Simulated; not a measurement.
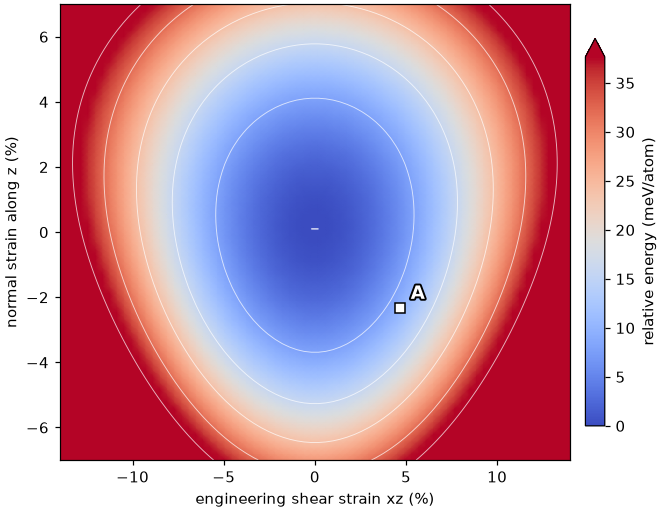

Te (R-3m, No. 166; 1 atom in the cell). The energy is mapped over two homogeneous strains (x along [1 0 0], y along [1 2 0], z along [0 0 1] of the conventional cell). First axis: engineering shear strain xz. Second axis: normal strain along z. Nothing is relaxed (symmetry fixes all fractional coordinates). The scan uses a 7 × 7 grid; 28 points were computed and 21 follow by symmetry. Points are written as (first, second). Energies: meV/atom, counted from the lowest grid point. Method: DFT PBE, scalar-relativistic, plane waves, PAW. Settings: cutoff 420 eV, k-mesh 15×15×15, gaussian smearing 0.15 eV, no spin polarisation.

The picture shows a smooth colour map with a few white contour lines, one colour for all values above the top of the scale, the point A. Between grid points the surface is interpolated.

Is A at rest? If not, where is it pushed?

A, at (4.7 %, −2.33 %), is not a stationary point. The computed force is 2.9 meV/atom for each 1 % towards smaller values of engineering shear strain xz and 3 meV/atom for each 1 % towards larger values of normal strain along z.

Timing: the run behind this needed 11 min on one thread of Arm Neoverse V2. The command was `dft run input.yaml --threads 1 --pin off --max-ram 2048MiB --backend cpu --events-out ev --progress --plain --runs-dir out`. The host was shared, and the program was a development build.
